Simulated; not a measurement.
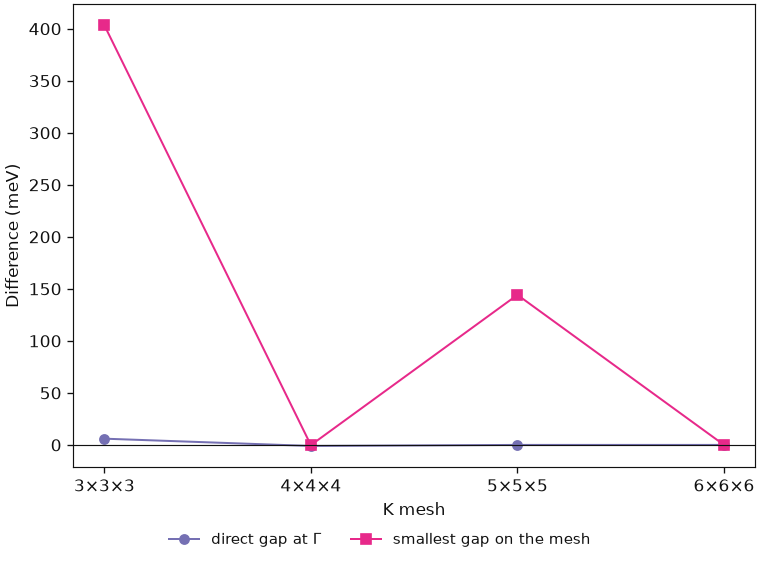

Gaps of BaO₂, space group I4/mmm (No. 139), 3 atoms in the primitive cell (a = 3.802 Å, c = 6.779 Å (tetragonal axes)) as the k mesh is raised, all else fixed. The plot shows differences from the last run, and for the smallest gap from the finest mesh that holds both band edges. Method: PBE0, JTH PAW, no spin polarisation, no spin-orbit coupling, 1380 eV cutoff, Gaussian smearing of 0.05 eV.

Q: Which k mesh is enough for 10 meV?

A: The direct gap at Γ stays within 10 meV of the last run throughout. The smallest gap needs the band edges (Z) on the mesh. The meshes that have them give 4.509 eV (4×4×4) and 4.509 eV (6×6×6), the last being the best value; the others give 4.913 eV (3×3×3) and 4.654 eV (5×5×5).

| k mesh | direct gap at Γ (eV) | smallest gap on the mesh (eV) |
| --- | --- | --- |
| 3×3×3 | 6.985 | 4.913 |
| 4×4×4 | 6.978 | 4.509 |
| 5×5×5 | 6.979 | 4.654 |
| 6×6×6 | 6.979 | 4.509 |

This barium file gives pressures and gaps apart from those of other sets. Spin-orbit coupling is left out, which matters for Ba. The PAW data sets were made with another functional.

Time and hardware: 4 timed runs behind this needed 26 s to 7 min of wall time each, on 2 threads of Arm Neoverse V2. Launch command: `dft run input.yaml --threads 2 --pin off --max-ram 5632MiB --backend cpu --events-out ev --progress --plain --runs-dir out`. The hosts were shared with other jobs. The program was a development build.
